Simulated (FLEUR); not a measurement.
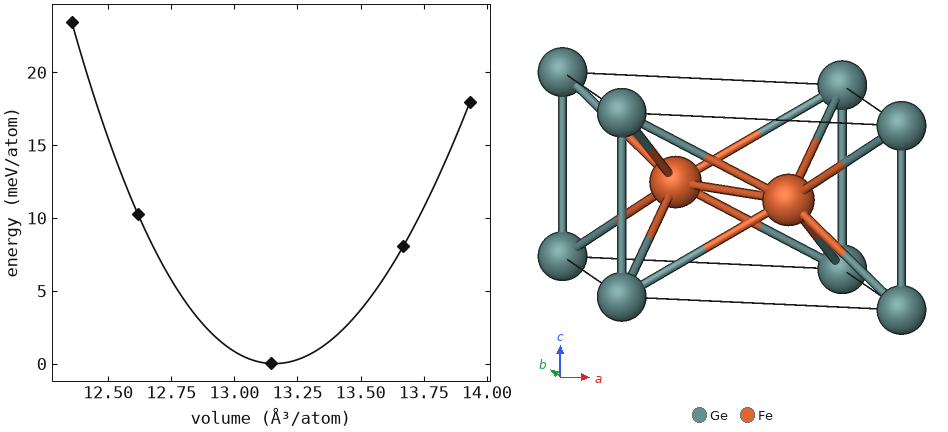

Calculation (FLEUR MaX-R8.1 (later development tree)): all-electron LAPW DFT, collinear spins; energies at scaled volumes of the given cell, shape and fractions fixed, counted from the fit's minimum, third-order Birch-Murnaghan fit. Level: r2SCAN, collinear spin.

| setting | value |
| --- | --- |
| k mesh | 7×7×10 |
| occupations | Fermi–Dirac |
| smearing width | 0.05 eV |
| potentials | all electron |
| program settings | basis FLAPW, kmax 4.8 1/bohr |

Cell as given: a = 4.164 Å, b = 4.164 Å, c = 2.626 Å, α = 90.00°, β = 90.00°, γ = 120.00°; 3 atoms.

**Figure.** Energy against volume for Fe₂Ge, space group P6/mmm (No. 191). The conventional cell is drawn beside the plot.

A third-order Birch–Murnaghan fit gives V0 = 13.16 Å³/atom, B0 = 139 GPa and B′ = 4.0. The energy is 23.48 meV/atom at volume 12.36 Å³/atom and 17.96 meV/atom at 13.93 Å³/atom; the lowest computed point is at volume 13.14 Å³/atom (0.01 meV/atom).

Limits of the calculation: the atomic fractions, and in a volume scan the shape, are frozen while scaling, which makes layered, chain and framework solids too stiff.
